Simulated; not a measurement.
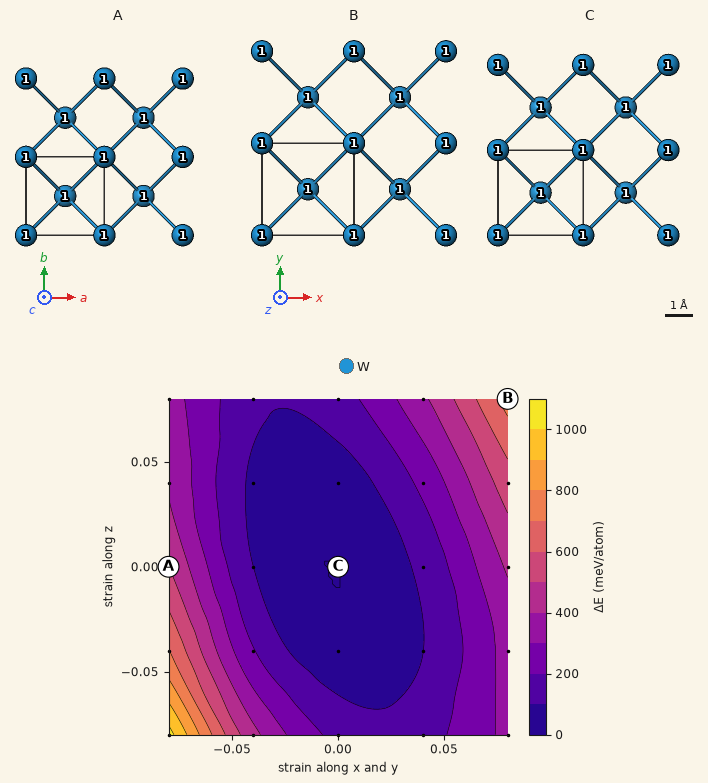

Crystalline W (Im-3m): the cell is strained equally along x and y and separately along z, with the atoms kept at their fractional coordinates. x, y and z are the Cartesian axes of the input. The map is interpolated between the computed points (dots). The lettered frames are marked on it. The picture is a ball-and-stick view of the conventional cell (2 times the calculation's cell), repeated 2 × 2 × 2 with one cell outlined, seen along the c axis. Lengths and directions refer to the drawn axes.

The calculation used DFT PBE, scalar-relativistic, plane waves, PAW. (plane-wave cutoff 420 eV; k-point mesh 20 × 20 × 20; occupations gaussian; smearing width 0.15 eV; no spin polarisation). Energies (free energies at the smearing named) are counted from the cell as listed in its source, which wasn't relaxed.

**Describe the energy landscape.**

In pairs of (strain along x and y; strain along z): the lowest computed point lies at (0.000, 0.000) (0 meV/atom), the highest at (−0.080, −0.080) (1039 meV/atom). The valley is tilted: raising the in-plane strain is made harder by raising the strain along z. Over the ranges scanned the energy rises more along the first axis, the in-plane strain. The pressure runs from −43.5 GPa at (0.080, 0.080) to 118.5 GPa at (−0.080, −0.080). The frames lie at A (−0.080, 0.000): 503 meV/atom, B (0.080, 0.080): 740 meV/atom, C (0.000, 0.000): 0 meV/atom.

The computed points:

Rows: strain along x and y; columns: strain along z; values in meV/atom.

```tsv
	−0.080	−0.040	0.000	0.040	0.080
−0.080	1039	707	503	391	343
−0.040	432	207	100	83	128
0.000	171	33	0	50	161
0.040	161	99	127	226	382
0.080	325	334	414	553	740
```

Cost: 25 of the runs behind this (PBE single point) took 1.7 to 6.4 s of wall time each (median 4.4 s), on one thread of Arm Neoverse V2. Launch command: `dft run input.yaml --threads 1 --pin off --max-ram 2560MiB --backend cpu --events-out ev --progress --plain --runs-dir out`. The hosts were shared with other jobs. The program was a development build.
